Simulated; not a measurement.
```
Zn P Ca
1.0
     2.03481    3.52439    0.00000
    -4.06962    0.00000    0.00000
     0.00000    0.00000    6.88952
Zn P Ca
2 2 1
Cartesian
  0.0000 2.3496 4.3528
  -2.0348 1.1748 2.5367
  0.0000 2.3496 1.7954
  -2.0348 1.1748 5.0941
  0.0000 0.0000 0.0000
```

Space group P-3m1.

The calculation used DFT, PAW plane waves, PBE.

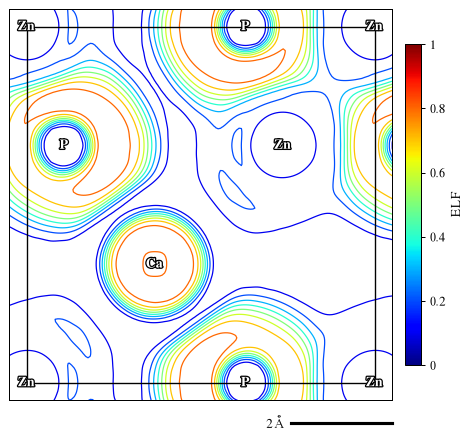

CaZn$_{2}$P$_{2}$. Electron localisation function on the (110) plane of the conventional cell.

Core electrons are frozen (PAW), and the valence fields are smoothed inside the atomic spheres.

What do the fields say about this system?

Answer. Atoms in the plane: Zn, P and Ca. Zn–P (2.46 Å): the ELF peaks at about 0.85 in the valence shell of P, 0.9 Å from its nucleus, and is about 0.60 at the midpoint. Ca–P (2.96 Å): the ELF peaks at about 0.85 in the valence shell of P, 0.9 Å from its nucleus, and is about 0.30 at the midpoint. Zn–P (2.56 Å): the ELF peaks at about 0.80 in the valence shell of P, 0.8 Å from its nucleus, and is about 0.50 at the midpoint. The features right at Ca lie inside the PAW spheres, where the map follows smoothed inner orbitals and isn't to be read closely.

Which way does charge flow, and how much by Bader's partition?

Answer. Electrons move from Zn and Ca towards P. Bader charges: Zn +0.57, P −1.28 and Ca +1.41 e.

Cost: the run behind this (5 atoms in its input) took 45 s of wall time on one thread (processor not recorded). The program was a development build.
